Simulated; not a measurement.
System: H.

```
H
1.0
     7.31799   -7.32788    0.00000
     7.31799    7.32788    0.00000
    -7.31799    0.00000    7.34953
H
16
Direct
  0.02431 0.06414 0.79723
  0.74810 0.15239 0.59645
  0.41626 0.84459 0.24896
  0.93559 0.45568 0.41947
  0.42539 0.80990 0.82592
  0.22712 0.60056 0.02527
  0.66337 0.40135 0.99352
  0.57065 0.71494 0.08855
  0.45264 0.73648 0.81356
  0.17075 0.63925 0.04184
  0.71333 0.34845 0.99043
  0.48227 0.66886 0.00839
  0.08696 0.03699 0.84354
  0.82096 0.14690 0.66971
  0.40938 0.92615 0.29693
  0.85292 0.45336 0.34023
```

Space group P1; a cell that goes back to a database of computed crystals (as listed there, or changed since), not necessarily the ambient phase; not relaxed (largest force 1.9 eV/Å).

Theory: DFT PBEsol, scalar-relativistic, plane waves, PAW.

### What can the converged valence pseudo-density and electron localisation function tell about the bonding?

H–H (0.76 Å): ρ at the midpoint is about 1.7 e/Å³; the ELF peaks at about 1 between the atoms.
H–H (0.76 Å): the density is about 1.7 e/Å³ at the midpoint; the ELF peaks at about 1 between the atoms.

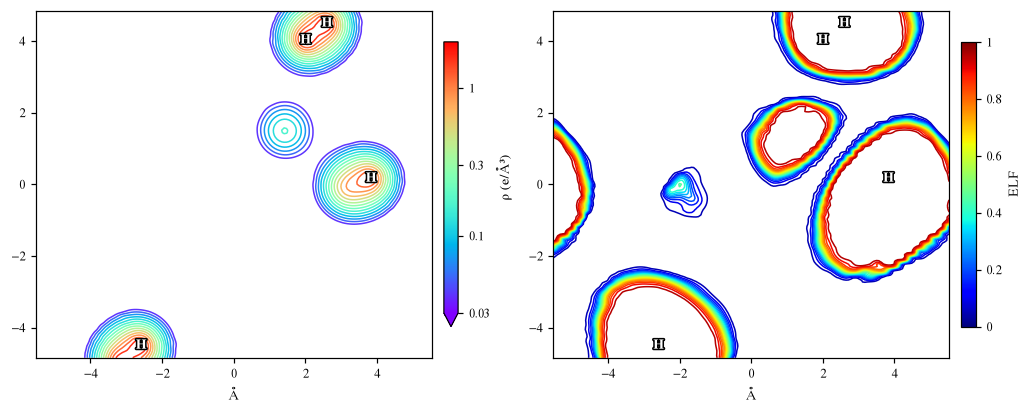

Computed valence pseudo-density and electron localisation function on the (100) plane of the conventional cell, in this order. Atoms just off the plane (H, 0.4 Å away) can leave unmarked features too.

In a PAW calculation such maps are meaningful between the atoms, not at the nuclei.

Time and hardware: the PBEsol single point behind this (16 atoms in its input) took 25 s (wall time) on 4 threads (processor not recorded). Launch command: `dft run input.yaml --threads 4 --pin off --max-ram 5120MiB --backend cpu --events-out ev --progress --plain --runs-dir out`. The program was a development build.
